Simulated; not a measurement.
Band-structure calculation, with input and output: Sr₂CrO₄ (part 1 of 2)

- system: Sr₂CrO₄ (I4/mmm, 7 atoms in the cell)
- method: DFT PBE+U, scalar-relativistic, plane waves, PAW, Ueff = 3.7 eV on Cr d, spin-polarised

The structure derives from a Materials Project entry. Figures and captions count atoms from 1; the log counts them from 0 in places.

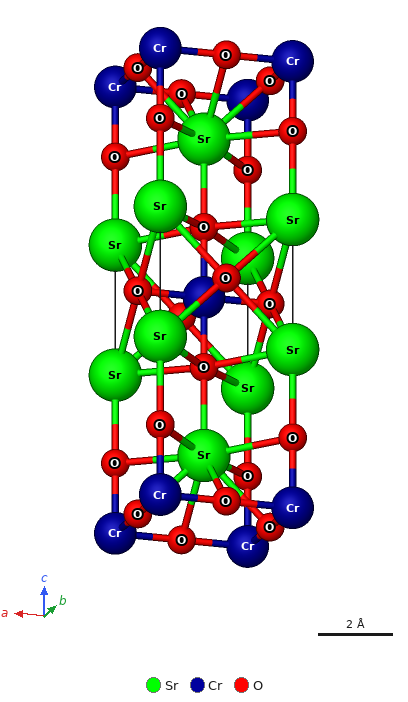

Figure 1. The structure as given in the input (ball-and-stick view of the cell 2 times as large as that of the calculation, set on its symmetry axes, seen at an oblique angle).

Key numbers

```json
{"quantity": "outcome", "value": "converged"}
{"quantity": "space group (tolerance 0.01 Å)", "value": "I4/mmm (139)"}
{"quantity": "electrons treated", "value": "58"}
{"quantity": "free energy", "value": "−12740.3806 eV"}
{"quantity": "Fermi energy", "value": "9.596 eV"}
{"quantity": "gap on the k-point mesh", "value": "none (metallic)"}
{"quantity": "net moment of the cell", "value": "2.00 μB"}
{"quantity": "integrated absolute moment", "value": "2.72 μB"}
{"quantity": "pressure", "value": "2.07 GPa"}
{"quantity": "largest force (length of the vector)", "value": "0.300 eV/Å"}
{"quantity": "hardware", "value": "2 threads of Arm Neoverse V1, 24 GiB of memory available, shared host"}
{"quantity": "wall time", "value": "10 min (CPU time 20 min)"}
{"quantity": "peak memory", "value": "4.2 GiB"}
```

Notes

The electronic state found may not be the lowest one. Notes on the run: the search outside the symmetry group is no proof of a minimum.

Input
```yaml
crystal:
  lattice:
    - [-1.901855865, 1.901855865, 6.3541394956]
    - [1.901855865, -1.901855865, 6.3541394956]
    - [1.901855865, 1.901855865, -6.3541394956]
  atoms:
    - { symbol: Sr, position: [0.6456922178, 0.6456922178, 0.0] }
    - { symbol: Sr, position: [0.3543077822, 0.3543077822, 0.0] }
    - { symbol: Cr, position: [0.0, 0.0, 0.0], spin: 3.0 }
    - { symbol: O, position: [0.8431761592, 0.8431761592, 0.0] }
    - { symbol: O, position: [0.1568238408, 0.1568238408, 0.0] }
    - { symbol: O, position: [0.5, 0.0, 0.5] }
    - { symbol: O, position: [0.0, 0.5, 0.5] }
basis:
  ecutwfc: 420
kpoints:
  mp_grid: { grid: [14, 14, 14] }
  band_path:
    path:
      - [[0.0, 0.0, 0.0], [0.0, 0.0, 0.5], [0.25, 0.25, 0.25], [0.0, 0.5, 0.0], [0.0, 0.0, 0.0], [0.5, 0.5, -0.5], [0.27239658, 0.72760342, -0.27239658]]
      - [[-0.27239658, 0.27239658, 0.27239658], [0.0, 0.0, 0.0]]
      - [[0.0, 0.0, 0.5], [-0.04479316, 0.04479316, 0.5]]
      - [[0.5, 0.5, -0.04479316], [0.5, 0.5, -0.5]]
    npoints: 14
hamiltonian:
  xc: pbe
  hubbard: { sites: [{ species: Cr, l: d, u_eff: 3.7 }] }
scf:
  occupations: { method: gaussian, width: 0.1 }
  n_extra_bands: 17
output:
  forces: true
  stress: true
  eigenvalues: true
  populations: true
  dos: { projected: true, de: 0.02, nscf_kmesh: { grid: [21, 21, 21] } }
  bader: true
magnetization:
  spin_polarized: true
```

Command:
```bash
dft run input.yaml --threads 2 --pin off --max-ram 5120MiB --backend cpu --events-out ev --progress --plain --runs-dir out
```

Log
```
basis.fft_grid_basis auto: the FFT boxes are laid along the combinations [[1, 0, 1], [0, 1, 1], [0, 0, 1]] of the cell's own vectors, 3.804, 3.804 and 6.900 Å long. The dense box has 27×27×48 points. Along the cell's own vectors, as sized, it would have 48×48×48, 3.16 times as many. Of the 16 symmetry operations that the crystal satisfies within crystal.symmetry.tolerance (time reversal apart; of a slab, those that keep its plane) the dense box along the cell's own vectors carries 16, and the one as laid loses 12 of those. basis.fft_grid_basis: typed keeps the cell's own vectors: state it where this run's energies or levels are differenced outside the engine with another run's, or held beside a run that keeps those vectors.
Sr: projections on atomic orbitals take those of the free atom [Ar 3d10] 4s2 4p6 5s2, of charge +0.00 (hamiltonian.pseudopotentials.projection_atoms); the dataset's partial waves leave at most 2.8e-6 of an orbital's norm unspanned inside its sphere
Cr: projections on atomic orbitals take those of the free atom [Ne] 3s2 3p6 3d5 4s1, of charge +0.00 (hamiltonian.pseudopotentials.projection_atoms); the dataset's partial waves leave at most 7.0e-7 of an orbital's norm unspanned inside its sphere
O: projections on atomic orbitals take those of the free atom [He] 2s2 2p4, of charge +0.00 (hamiltonian.pseudopotentials.projection_atoms); the dataset's partial waves leave at most 1.9e-8 of an orbital's norm unspanned inside its sphere
scf.n_extra_bands = 17 over 29 filled bands (N_el = 58.0): the run solves 46 bands
Engine: dft, aarch64-unknown-linux-gnu
Pseudopotentials: kind: paw
Pseudopotential: Sr, paw, valence charge 10, recommended cutoff 420 eV (normal), Sr.paw
Pseudopotential: Cr, paw, valence charge 14, recommended cutoff 420 eV (normal), Cr.paw
Pseudopotential: O, paw, valence charge 6, recommended cutoff 420 eV (normal), O.paw
Functional definition: PBE
  parameter kappa = 0.804
  parameter beta = 0.06672455060314922
  exchange = pbe_x(kappa = kappa, mu = beta*pi^2/3)
  correlation = pbe_c(beta = beta)
Crystal: 7 atoms, lattice volume = 91.933 Å³
Basis set: ecut = 420 eV, 1825 PW (Γ), FFT grids on a1+a3, a2+a3, a3, exchange–correlation on 54×54×96 points (8 copies of the dense FFT grid, shifted against one another)
Bands: 46, of which v1, the nominal top of the filled ones, is band 29 counted from 1 (28 counted from 0)
Symmetry: 16 space group operations
Space group: I4/mmm (ITA 139), of the structure as read, at distance tolerance 4.5e-5 Å
Magnetic group: BNS 139.531 (UNI 1191), of the structure as read, at distance tolerance 4.5e-5 Å
k-points: 244 of 2744
Non-local potential: Sr, projectors of the file, l = 0: 3, l = 1: 2, l = 2: 2
Non-local potential: Cr, projectors of the file, l = 0: 3, l = 1: 2, l = 2: 3, l = 3: 1
Non-local potential: O, projectors of the file, l = 0: 2, l = 1: 2, l = 2: 1
PAW form: soft (Blöchl's): semilocal exchange-correlation on the pseudo side does not see the compensation charge
PAW one-centre angular grid: Sr, 110 points (default); XC on 64 Gauss nodes
PAW one-centre angular grid: Cr, 590 points (default); XC on 64 Gauss nodes
PAW one-centre angular grid: O, 110 points (default); XC on 64 Gauss nodes
Initial density: superposition of atomic densities (chi_scale 0.1, normalization cell, long waves kept (reshape's long-wave potential 0.16 eV rms))
Starting moments: Σ|m| = 3 μB on 1 of 7 sites
Initial wavefunctions: pseudopotential atomic-orbital guess
Functional: x = pbe(κ = 0.804, μ = 0.2195149727645171), c = pbe(β = 0.06672455060314922)
SCF iter   1: F=—  HF=-12742.653562 eV  |F-HF|=—  |Δ(HF+E_count)|=         —  Δρ=8.63e-2 (↑8.63e-2 ↓3.02e-2)  dr2=1.57e1  dr2_m=1.37e0  M=1.989 μB ∫|m|=2.518 μB  β_m=0.30  ethr=3.10e-3  ⟨swp⟩=8.8  Hψ=120013  notcnv=0  defer=241
preconditioner: auto → Kerker (q_TF=auto, 2.527 Å⁻¹)  [metal: Δε(μ)=0.001 eV  Ē_g=15.645 eV  σ=0.100 eV  W_gap=0.00  n_scr=24 (ndim 8)  ℏωp=26.3 eV  f_vac=0.000  D(μ)=2.16/eV (n_scr^D=12)]
spin=Collinear: Kerker preconditioning applied to the charge; magnetization (m = ρ↑ − ρ↓) channel mixes plain (no charge-response kernel on spin).
SCF iter   2: F=—  HF=-12741.349268 eV  |F-HF|=—  |Δ(HF+E_count)|=    1.30e0  Δρ=4.31e-2 (↑4.31e-2 ↓2.36e-2)  dr2=6.10e0  dr2_m=3.78e-1  M=2.000 μB ∫|m|=2.721 μB  β_m=0.30  ethr=3.10e-3  ⟨swp⟩=2.6  Hψ=43463  notcnv=0  defer=5650
SCF iter   3: F=—  HF=-12740.590382 eV  |F-HF|=—  |Δ(HF+E_count)|=   7.59e-1  Δρ=1.88e-2 (↑1.86e-2 ↓1.88e-2)  dr2=1.59e0  dr2_m=1.08e-1  M=2.000 μB ∫|m|=2.933 μB  β_m=0.30  ethr=3.10e-3  ⟨swp⟩=3.2  Hψ=43032  notcnv=0  defer=5534
SCF iter   4: F=—  HF=-12740.365393 eV  |F-HF|=—  |Δ(HF+E_count)|=   2.25e-1  Δρ=2.02e-2 (↑2.02e-2 ↓1.50e-2)  dr2=8.48e-1  dr2_m=1.03e-1  M=2.000 μB ∫|m|=2.758 μB  β_m=0.30  ethr=2.74e-3  ⟨swp⟩=2.6  Hψ=39888  notcnv=0  defer=5453
SCF iter   5: F=—  HF=-12740.419937 eV  |F-HF|=—  |Δ(HF+E_count)|=   5.45e-2  Δρ=2.05e-2 (↑2.05e-2 ↓1.59e-2)  dr2=1.05e0  dr2_m=3.37e-2  M=2.000 μB ∫|m|=3.009 μB  β_m=1.00  ethr=1.46e-3  ⟨swp⟩=2.5  Hψ=37865  notcnv=0  defer=5645
SCF iter   6: F=—  HF=-12740.355070 eV  |F-HF|=—  |Δ(HF+E_count)|=   6.49e-2  Δρ=9.04e-3 (↑9.04e-3 ↓2.99e-3)  dr2=1.17e-1  dr2_m=1.83e-2  M=2.000 μB ∫|m|=2.848 μB  β_m=0.30  ethr=1.46e-3  ⟨swp⟩=2.4  Hψ=39524  notcnv=0  defer=5598
SCF iter   7: F=—  HF=-12740.356535 eV  |F-HF|=—  |Δ(HF+E_count)|=   1.46e-3  Δρ=3.68e-3 (↑3.68e-3 ↓3.26e-3)  dr2=2.70e-2  dr2_m=5.72e-3  M=2.000 μB ∫|m|=2.856 μB  β_m=1.00  ethr=2.02e-4  ⟨swp⟩=2.0  Hψ=21698  notcnv=0  defer=5593
SCF iter   8: F=—  HF=-12740.366431 eV  |F-HF|=—  |Δ(HF+E_count)|=   9.90e-3  Δρ=3.17e-3 (↑3.17e-3 ↓2.07e-3)  dr2=2.40e-2  dr2_m=8.69e-4  M=2.000 μB ∫|m|=2.842 μB  β_m=1.00  ethr=4.65e-5  ⟨swp⟩=2.0  Hψ=36246  notcnv=0  defer=5609
SCF iter   9: F=—  HF=-12740.369778 eV  |F-HF|=—  |Δ(HF+E_count)|=   3.35e-3  Δρ=2.01e-3 (↑2.01e-3 ↓6.54e-4)  dr2=6.40e-3  dr2_m=1.06e-3  M=2.000 μB ∫|m|=2.807 μB  β_m=0.30  ethr=4.13e-5  ⟨swp⟩=2.1  Hψ=26375  notcnv=0  defer=5587
SCF iter  10: F=—  HF=-12740.374132 eV  |F-HF|=—  |Δ(HF+E_count)|=   4.35e-3  Δρ=2.30e-3 (↑2.30e-3 ↓4.54e-4)  dr2=6.48e-3  dr2_m=1.16e-3  M=2.000 μB ∫|m|=2.789 μB  β_m=0.30  ethr=1.10e-5  ⟨swp⟩=1.0  Hψ=18533  notcnv=0  defer=5587
SCF iter  11: F=—  HF=-12740.375542 eV  |F-HF|=—  |Δ(HF+E_count)|=   1.41e-3  Δρ=1.04e-3 (↑4.81e-4 ↓1.04e-3)  dr2=3.99e-4  dr2_m=4.28e-4  M=2.000 μB ∫|m|=2.786 μB  β_m=0.30  ethr=1.10e-5  ⟨swp⟩=2.2  Hψ=22334  notcnv=0  defer=5587
SCF iter  12: F=—  HF=-12740.377367 eV  |F-HF|=—  |Δ(HF+E_count)|=   1.82e-3  Δρ=8.75e-4 (↑6.35e-4 ↓8.75e-4)  dr2=9.84e-5  dr2_m=4.57e-4  M=2.000 μB ∫|m|=2.778 μB  β_m=0.30  ethr=6.87e-7  ⟨swp⟩=2.0  Hψ=22763  notcnv=0  defer=5587
SCF iter  13: F=—  HF=-12740.378639 eV  |F-HF|=—  |Δ(HF+E_count)|=   1.27e-3  Δρ=7.88e-4 (↑5.47e-4 ↓7.88e-4)  dr2=1.12e-4  dr2_m=3.63e-4  M=2.000 μB ∫|m|=2.771 μB  β_m=0.30  ethr=1.70e-7  ⟨swp⟩=2.0  Hψ=31967  notcnv=0  defer=5585
SCF iter  14: F=—  HF=-12740.379238 eV  |F-HF|=—  |Δ(HF+E_count)|=   5.98e-4  Δρ=7.75e-4 (↑7.75e-4 ↓5.55e-4)  dr2=4.70e-5  dr2_m=3.70e-4  M=2.000 μB ∫|m|=2.764 μB  β_m=0.30  ethr=1.70e-7  ⟨swp⟩=2.1  Hψ=23897  notcnv=0  defer=5585
SCF iter  15: F=—  HF=-12740.379675 eV  |F-HF|=—  |Δ(HF+E_count)|=   4.38e-4  Δρ=5.99e-4 (↑5.99e-4 ↓5.41e-4)  dr2=4.37e-6  dr2_m=2.73e-4  M=2.000 μB ∫|m|=2.759 μB  β_m=0.30  ethr=8.10e-8  ⟨swp⟩=2.0  Hψ=30359  notcnv=0  defer=5581
Mixer restart at iter 15: flushing history
spin-set hold released at iteration 15 (site moments' squared step at or under half its running peak, from the soft ceiling on): the magnetisation degrees of freedom join the quasi-Newton model from the next iteration; the mixer history was flushed
SCF iter  16: F=—  HF=-12740.379947 eV  |F-HF|=—  |Δ(HF+E_count)|=   2.71e-4  Δρ=5.60e-4 (↑5.60e-4 ↓4.64e-4)  dr2=7.57e-6  dr2_m=2.20e-4  M=2.000 μB ∫|m|=2.754 μB  β_m=0.42  ethr=7.53e-9  ⟨swp⟩=2.2  Hψ=30759  notcnv=0  defer=5581
SCF iter  17: F=—  HF=-12740.380456 eV  |F-HF|=—  |Δ(HF+E_count)|=   5.09e-4  Δρ=2.83e-4 (↑1.98e-4 ↓2.83e-4)  dr2=3.98e-5  dr2_m=3.83e-5  M=2.000 μB ∫|m|=2.740 μB  β_m=0.59  ethr=7.53e-9  ⟨swp⟩=3.0  Hψ=35026  notcnv=0  defer=5581
SCF iter  18: F=—  HF=-12740.380530 eV  |F-HF|=—  |Δ(HF+E_count)|=   7.45e-5  Δρ=2.33e-4 (↑2.33e-4 ↓3.56e-5)  dr2=4.40e-5  dr2_m=1.30e-5  M=2.000 μB ∫|m|=2.730 μB  β_m=0.79  ethr=7.53e-9  ⟨swp⟩=2.7  Hψ=33716  notcnv=0  defer=5581
SCF iter  19: F=—  HF=-12740.380550 eV  |F-HF|=—  |Δ(HF+E_count)|=   2.02e-5  Δρ=1.23e-4 (↑1.23e-4 ↓1.46e-5)  dr2=9.64e-6  dr2_m=3.20e-6  M=2.000 μB ∫|m|=2.728 μB  β_m=0.90  ethr=7.53e-9  ⟨swp⟩=2.1  Hψ=31465  notcnv=0  defer=5581
SCF iter  20: F=—  HF=-12740.380573 eV  |F-HF|=—  |Δ(HF+E_count)|=   2.30e-5  Δρ=1.16e-4 (↑1.16e-4 ↓5.64e-5)  dr2=3.03e-5  dr2_m=1.34e-6  M=2.000 μB ∫|m|=2.725 μB  β_m=0.85  ethr=7.53e-9  ⟨swp⟩=2.4  Hψ=31458  notcnv=0  defer=5581
SCF iter  21: F=—  HF=-12740.380576 eV  |F-HF|=—  |Δ(HF+E_count)|=   2.45e-6  Δρ=7.41e-5 (↑7.41e-5 ↓3.73e-5)  dr2=7.34e-6  dr2_m=8.36e-7  M=2.000 μB ∫|m|=2.724 μB  β_m=0.93  ethr=7.53e-9  ⟨swp⟩=2.0  Hψ=30966  notcnv=0  defer=5581
SCF iter  22: F=—  HF=-12740.380578 eV  |F-HF|=—  |Δ(HF+E_count)|=   2.27e-6  Δρ=1.56e-5 (↑1.56e-5 ↓9.81e-6)  dr2=3.28e-7  dr2_m=8.34e-8  M=2.000 μB ∫|m|=2.722 μB  β_m=0.96  ethr=7.53e-9  ⟨swp⟩=2.1  Hψ=31175  notcnv=0  defer=5581
iter 23 met the thresholds in force, and the SCF goes on: an eigenvalue changes by 0.65 meV, over its tolerance of 0.50 meV (output.eigenvalues, Limitations)
SCF iter  23: F=-12740.380578 eV  HF=-12740.380578 eV  |F-HF|=3.03e-8  |Δ(HF+E_count)|=   6.08e-8  Δρ=5.67e-6 (↑5.67e-6 ↓4.25e-6)  dr2=5.56e-8  dr2_m=8.09e-9  M=2.000 μB ∫|m|=2.723 μB  β_m=0.98  ethr=1.72e-10  ⟨swp⟩=11.9  Hψ=137464  notcnv=0
SCF iter  24: F=-12740.380578 eV  HF=-12740.380578 eV  |F-HF|=1.37e-8  |Δ(HF+E_count)|=   2.79e-9  Δρ=2.26e-6 (↑1.90e-6 ↓2.26e-6)  dr2=2.00e-8  dr2_m=4.41e-10  M=2.000 μB ∫|m|=2.723 μB  ethr=9.58e-11  ⟨swp⟩=2.0  Hψ=67126  notcnv=0
SCF 1 converged in 24 iterations: F = -12740.380578 eV  dr2 = 2.00e-8
  greatest PAW one-centre occupation: 1.000 electrons in one spin orbital (limit 2), on the Cr atom at site 2 (counted from 0), in its partial waves of l = 0
Symmetry: 4 space group operations
k-points: 744 of 2744
Initial density: read from a saved state, or passed on in memory by an earlier SCF of this step, an earlier step, the calling program or the single point that the run made first
Starting moments: Σ|m| = 3 μB on 1 of 7 sites; this step starts from the density that it was given
Initial wavefunctions: those read from a saved state, or passed on in memory by an earlier step or the calling program
iter 1 solved again at ethr=3.45e-11 eV; its pass at ethr=1.72e-6 eV (dr2=2.00e-8 eV) is discarded
```
